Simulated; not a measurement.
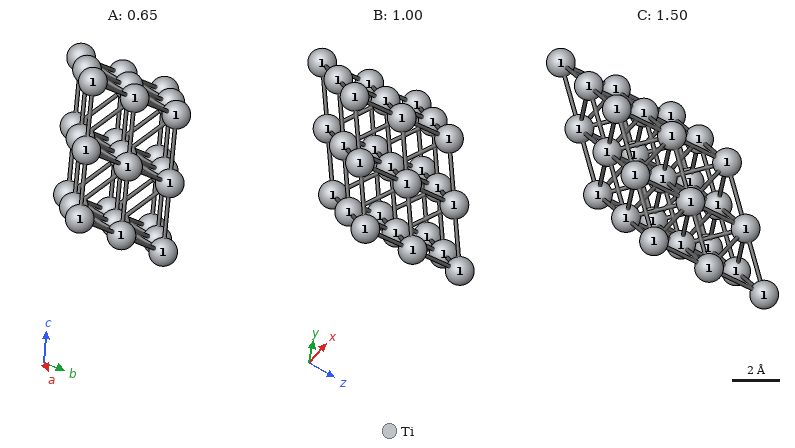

A scan of a crystal of Ti (Im-3m): the ratio of the cell's length along z to its lengths across, counted as 1 for the reference, is changed at fixed volume (a tetragonal or Bain path), with the atoms kept at their fractional coordinates. x, y and z are the Cartesian axes of the input. A ball-and-stick model of the cell of the calculation, repeated 2 × 2 × 2 with one cell outlined, seen slightly off an axis.

All numbers below come from an electronic-structure code, DFT PBE, scalar-relativistic, plane waves, PAW. (plane-wave cutoff 420 eV; k-point mesh 16 × 16 × 16; occupations gaussian; smearing width 0.15 eV; no spin polarisation). Energies (free energies at the smearing named) are counted from the cell as listed in its source, which wasn't relaxed.

> Rank the frames from lowest to highest energy.

Lowest first: C (the relative ratio 1.50, −47.1 meV/atom), B (the relative ratio 1.00, 0.0 meV/atom), A (the relative ratio 0.65, 219.7 meV/atom). Over the whole scan: of the computed points the lowest is at the relative ratio 1.414, −51.5 meV/atom. Further local minima among the points: 0.85 (−12.3 meV/atom). A local maximum lies at 1.00 (0.0 meV/atom). The end points stand at 219.7 meV/atom (0.65) and −47.1 meV/atom (1.50). The unrelaxed reference is under a pressure of −2.4 GPa. The distortion takes the space group from Im-3m to I4/mmm, except for Fm-3m at 1.414. At the relative ratio 1.50 the cell of the drawing goes a 2.842 → 2.955 Å, b 2.842 → 2.955 Å, c 2.842 → 2.955 Å, α 109.5° → 122.0°, β 109.5° → 122.0°, γ 109.5° → 86.6°.

Run times: 13 of the runs behind this (PBE single point) needed 1.3 to 3.5 s of wall time each (median 3 s), on one thread of Intel Xeon at 2.7 GHz. Launch command: `dft run input.yaml --threads 1 --pin off --max-ram 2560MiB --backend cpu --events-out ev --progress --plain --runs-dir out`. The hosts were shared, so the times are rough. The program was a development build.
